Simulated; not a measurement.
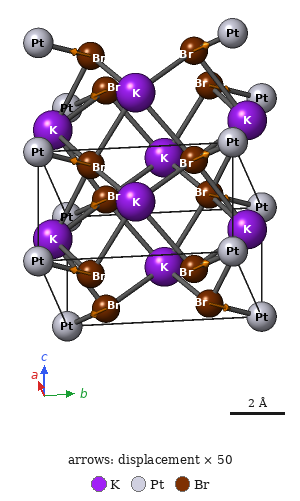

A relaxation of solid K2PtBr4 (built on the database type). The starting structure is drawn; orange arrows show the displacements (the part carried along by the change of the cell is left out), magnified 50 times.

A ball-and-stick model of the cell of the calculation, repeated 1 × 1 × 2 with one cell outlined, seen from a free direction.

Case: structure listed in a database for this formula (P4/mmm, No. 123).

All numbers below come from DFT PBE, scalar-relativistic, plane waves, PAW.

The input:
```yaml
crystal:
  lattice:
    - [7.40550514, 0.0, 0.0]
    - [0.0, 7.40550514, 0.0]
    - [0.0, 0.0, 4.36522548]
  atoms:
    - { symbol: K, position: [0.0, 0.5, 0.5] }
    - { symbol: K, position: [0.5, 0.0, 0.5] }
    - { symbol: Pt, position: [0.0, 0.0, 0.0] }
    - { symbol: Br, position: [0.76573019, 0.76573019, 0.0] }
    - { symbol: Br, position: [0.23426981, 0.23426981, 0.0] }
    - { symbol: Br, position: [0.76573019, 0.23426981, 0.0] }
    - { symbol: Br, position: [0.23426981, 0.76573019, 0.0] }
basis:
  ecutwfc: 420
kpoints:
  mp_grid: { grid: [4, 4, 6] }
hamiltonian:
  xc: pbe
scf:
  occupations: { method: gaussian, width: 0.02 }
output:
  forces: true
  stress: true
  eigenvalues: true
relax:
  adjacent_minimum: "off"
  f_tol: 0.01
  max_steps: 80
  cell: { stress_tol: 0.05 }
```

Run as
```bash
dft run input.yaml --threads 1 --pin off --max-ram 2560MiB --backend cpu --events-out ev --progress --plain --runs-dir out
```

**Atoms of which element are displaced furthest, and by how much?**

Bromine: up to 0.020 Å, against 0.000 Å for potassium.

**Describe the change and its energy.**

The largest moves relative to the cell, 0.020 Å, are those of Br4, Br5, Br6 and Br7. Br4 goes along [1 1 0]. K and Pt stay in place. The drawn cell changes as follows: a = b 7.406 → 7.505 Å (+1.3 %), c 4.365 → 4.477 Å (+2.5 %); the volume changes by +5.3 %. Near-neighbour distances that change, for instance: K1–Br4 3.413 → 3.477 Å, Pt3–Br4 2.453 → 2.466 Å. The space group stays P4/mmm (No. 123). The energy falls by 25.1 meV per cell of the calculation in 4 accepted moves (5 points after the start). Largest force component: 0.083 eV/Å at the start, 0.00082 eV/Å at the end. The pressure goes from 0.83 to −0.01 GPa. The SCF was repeated once at an unchanged geometry on a basis and grid sized afresh for the cell, which shifted the energy by 0.9 meV per cell of the calculation at most.

Cost: the PBE cell relaxation behind this (7 atoms in its input) took 71 s (wall time) on one thread of Arm Neoverse V2, with a peak memory of 0.54 GiB. The host was shared, and the program was a development build.
